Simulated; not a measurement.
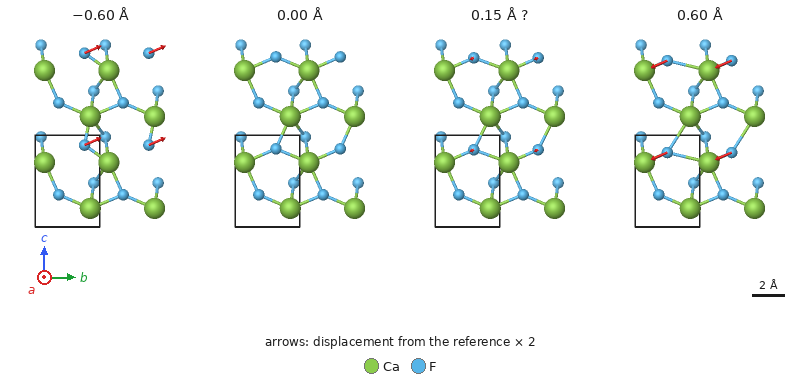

A scan of solid CaF$_{2}$ (Pmc2_1): an F atom (one in each cell of 6 atoms) is moved towards the nearest copy of atom 1 (Ca) at 2.198 Å, all else fixed. The picture is a ball-and-stick view of the cell of the calculation, repeated 1 × 2 × 2 with one cell outlined, seen along the a axis. Red arrows: displacements from the reference.

Computed with DFT r2SCAN, scalar-relativistic, plane waves, PAW. Settings: plane-wave cutoff 500 eV; k-point mesh 8 × 6 × 4; occupations gaussian; smearing width 0.05 eV; no spin polarisation. Energies (free energies at the smearing named) are counted from the relaxed crystal.

```
displacement (Å)  ΔE (eV/cell)
           −0.60          1.79
           −0.45          0.96
           −0.30          0.41
            0.00          0.00
            0.15             ?
            0.45          1.45
            0.60          3.26
```

Fill in the missing row.

A straight line between the two neighbours gives 0.48 eV/cell. A cubic through the four nearest rows (−0.30, 0.00, 0.45, 0.60) gives, with Lagrange weights, (−0.1000)(0.41) + (0.7500)(0.00) + (0.6000)(1.45) + (−0.2500)(3.26) = 0.01 eV/cell. The calculation gives 0.12 eV/cell, so the cubic is 0.11 eV/cell too low and the straight line 0.36 eV/cell too high, as the curve bends upwards here.

The whole profile:

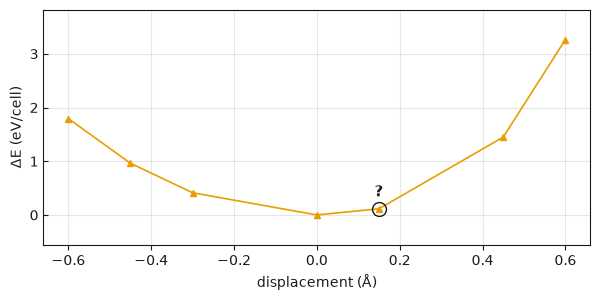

Time and hardware: 7 of the runs behind this (r2SCAN single point; inputs of 6 atoms) took 24 to 27 s of wall time each (median 25 s), on one thread of Intel Xeon Platinum 8488C (Sapphire Rapids). Launch command: `dft run input.yaml --threads 1 --pin off --max-ram 2560MiB --backend cpu --events-out ev --progress --plain --runs-dir out`. The hosts were shared with other jobs. The program was a development build.
